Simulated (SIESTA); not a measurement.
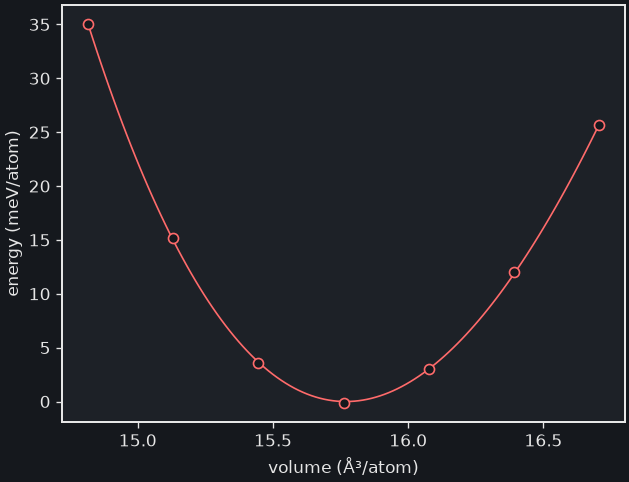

Plotted: energy against volume for CuAu₃, space group Pm-3m (No. 221).

Structure:
```cif
data_structure
_symmetry_space_group_name_H-M 'P 1'
_symmetry_Int_Tables_number 1
_cell_length_a 3.9800
_cell_length_b 3.9800
_cell_length_c 3.9800
_cell_angle_alpha 90.000
_cell_angle_beta 90.000
_cell_angle_gamma 90.000
_cell_volume 63.04
loop_
_atom_site_label
_atom_site_type_symbol
_atom_site_fract_x
_atom_site_fract_y
_atom_site_fract_z
_atom_site_occupancy
Au1 Au 0.50000 0.50000 0.00000 1
Au2 Au 0.50000 0.00000 0.50000 1
Au3 Au 0.00000 0.50000 0.50000 1
Cu1 Cu 0.00000 0.00000 0.00000 1
```

Method: DFT in numerical atomic orbitals with pseudopotentials, no spin polarisation; energies at scaled volumes of the given cell, shape and fractions fixed, counted from the fit's minimum, third-order Birch-Murnaghan fit (SIESTA 5.4.2). Level: PBEsol.

k mesh 7×7×7; occupations Fermi–Dirac; smearing width 0.05 eV; potentials PseudoDojo 0.4 standard, converted to PSML, two zetas on semicore shells; program settings basis DZP, mesh cutoff 800 Ry.

From this curve and the settings, what does the calculation give for the pressure at the same points?

The pressure falls from 12.44 GPa at volume 14.82 Å³/atom to −8.15 GPa at 16.71 Å³/atom, and changes sign near 15.77 Å³/atom.

| volume (Å³/atom) | pressure (GPa) |
| --- | --- |
| 14.82 | 12.44 |
| 15.13 | 7.92 |
| 15.45 | 3.90 |
| 15.76 | 0.06 |
| 16.08 | −3.19 |
| 16.39 | −5.77 |
| 16.71 | −8.15 |

Keep in mind: mulliken charges mean little with such far-reaching orbitals; short basis over semicore shells; spin-orbit coupling left out, heavy elements.

The PBEsol equation of state behind this (4 atoms in its input) took 15 min of wall time on one thread of Intel Xeon Platinum 8259CL (Skylake/Cascade Lake). The host was shared with other jobs.
